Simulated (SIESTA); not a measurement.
## A series of single points on Ge

System: Ge (Cmcm, 2 atoms in the cell).
Method: Kohn-Sham DFT of a periodic cell, PBEsol, PseudoDojo 0.4 standard, converted to PSML, no spin polarisation (SIESTA 5.4.2).

The 7 runs differ only in the geometry, by an even scaling of the cell at fixed fractional positions. The structure derives from a Materials Project entry.

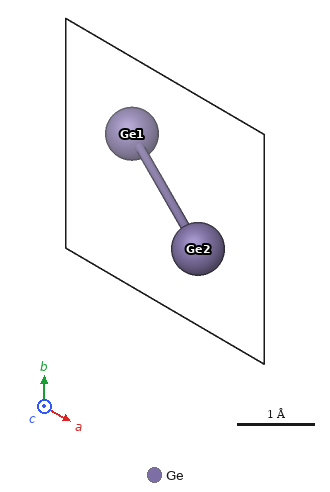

Figure 1. The structure of run 4 (ball-and-stick view of the cell of the calculation, along the c axis; atoms are numbered from 1 in the order of the input). An atom can appear more than once, as a periodic image.

**Input of run 4**
```
SystemName                      Ge
SystemLabel                     Ge
NumberOfSpecies                 1
NumberOfAtoms                   2
%block ChemicalSpeciesLabel
  1  32 Ge
%endblock ChemicalSpeciesLabel

LatticeConstant                 1.0 Ang
%block LatticeVectors
     1.4880529250    -2.5946896100     0.0000000000
     1.4880529250     2.5946896100     0.0000000000
     0.0000000000     0.0000000000     4.7275957900
%endblock LatticeVectors
AtomicCoordinatesFormat         Fractional
%block AtomicCoordinatesAndAtomicSpecies
     0.3334466300     0.6665533700     0.2500000000  1  Ge
     0.6665533700     0.3334466300     0.7500000000  1  Ge
%endblock AtomicCoordinatesAndAtomicSpecies

%block kgrid.MonkhorstPack
   10   0   0  0.0
    0  10   0  0.0
    0   0   6  0.0
%endblock kgrid.MonkhorstPack
XC.Functional                   GGA
XC.Authors                      PBEsol
PAO.BasisSize                   DZP
PAO.EnergyShift                 0.003 Ry
Mesh.Cutoff                     800 Ry
OccupationFunction              FD
ElectronicTemperature           0.05 eV
MaxSCFIterations                120
SCF.MustConverge                false
SCF.Mixer.Method                Pulay
SCF.Mixer.Weight                0.25
SCF.Mixer.History               8
SCF.DM.Tolerance                5.0e-05
SCF.H.Tolerance                 1.0e-03 eV
WriteForces                     true
Charge.Mulliken                 end
Charge.Hirshfeld                end
Charge.Voronoi                  end
SaveRho                         true
SaveElectrostaticPotential      true
%block PAO.Basis
  Ge 4
  n=4 0 2
    5.960 0.000
  n=4 1 2
    8.130 0.000
  n=3 2 2
    3.189 0.000
  n=4 2 1
    8.130
%endblock PAO.Basis
```

Command:
```bash
siesta < Ge.fdf > Ge.out 2>&1
```

Lattice vectors (Å) and fractional positions of run 4:
```
   1.488053   -2.594690    0.000000
   1.488053    2.594690    0.000000
   0.000000    0.000000    4.727596
Ge  0.333447  0.666553  0.250000
Ge  0.666553  0.333447  0.750000
```

Run 6 has the same physical settings and fractional positions; its lattice vectors (Å) are:
```
   1.507635   -2.628834    0.000000
   1.507635    2.628834    0.000000
   0.000000    0.000000    4.789808
```

**Results, with one run withheld**

| run | volume per atom (Å³) | free energy per atom, from the lowest run given (meV) | pressure (GPa) |
| --- | --- | --- | --- |
| 1 | 17.158 | 32.78 | 7.69 |
| 2 | 17.523 | 18.06 | 5.24 |
| 3 | 17.888 | 8.40 | 3.38 |
| 4 | 18.253 | 2.44 | 1.95 |
| 5 | 18.618 | 0.00 | 0.16 |
| 6 | 18.984 | ? | ? |
| 7 | 19.349 | 6.03 | −2.42 |

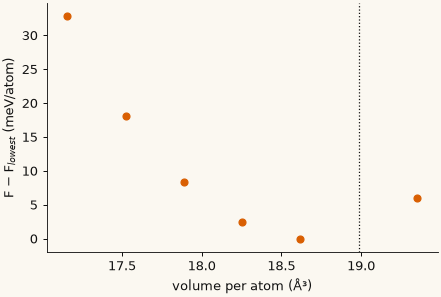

Figure 2. Free energy per atom of the runs given; the dotted line marks run 6.

Estimate the energy of run 6 from the others.

A cubic polynomial in V^(−2/3) (the Birch–Murnaghan form), fitted to the 6 runs given, misses them by at most 0.21 meV per atom. With x = V^(−2/3) − 0.14502 Å⁻², it reads F = 4.2164 + 2836.9 x + 4.8738e+05 x² − 1.6576e+06 x³ (meV per atom). At run 6 it gives 1.47 meV per atom, and the run itself gives 1.57. The slope of the fit gives a pressure −dF/dV of −1.30 GPa there, and the run prints −1.42 GPa. The two needn't agree exactly: the fit is approximate, and the printed stress carries an error of its own. The fit has its minimum at 18.658 Å³ per atom, where V d²F/dV² gives 77.4 GPa. Cell shape and fractional positions are held, so this is the stiffness under even scaling; the relaxed bulk modulus wasn't computed.

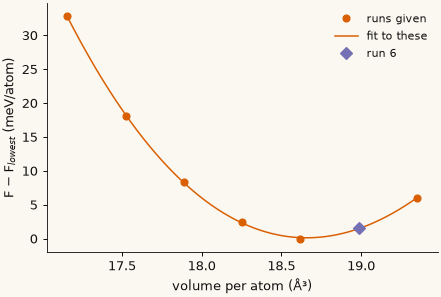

Figure 3. The fit and the withheld run.

**Some lines of the output (run 6)**
```
[...]
outcell: Cell volume (Ang**3)        :     37.9671
stepf: Fermi-Dirac step function
siesta: Etot    =     -4853.276616
siesta: FreeEng =     -4853.284882
        iscf     Eharris(eV)        E_KS(eV)     FreeEng(eV)     dDmax    Ef(eV) dHmax(eV)
siesta: E_KS(eV) =            -4853.3221
siesta: E_KS - E_eggbox =     -4853.3221
siesta: Etot    =     -4853.322142
siesta: FreeEng =     -4853.330230
siesta:         Fermi =      -4.794911
siesta: Cell volume =         37.967103 Ang**3
    Orbital volume contribution        =           2.404863 eV
```

Notes: Points of doubt noted for this run: mulliken charges of long orbitals. With a small basis of atomic orbitals these values can differ much from converged plane-wave results.

Time and hardware: 7 timed runs behind this (PBEsol single point; inputs of 2 atoms) needed 71 to 84 s of wall time each (median 74 s), on one thread of Arm Neoverse V1. The hosts were shared, so the times are rough.
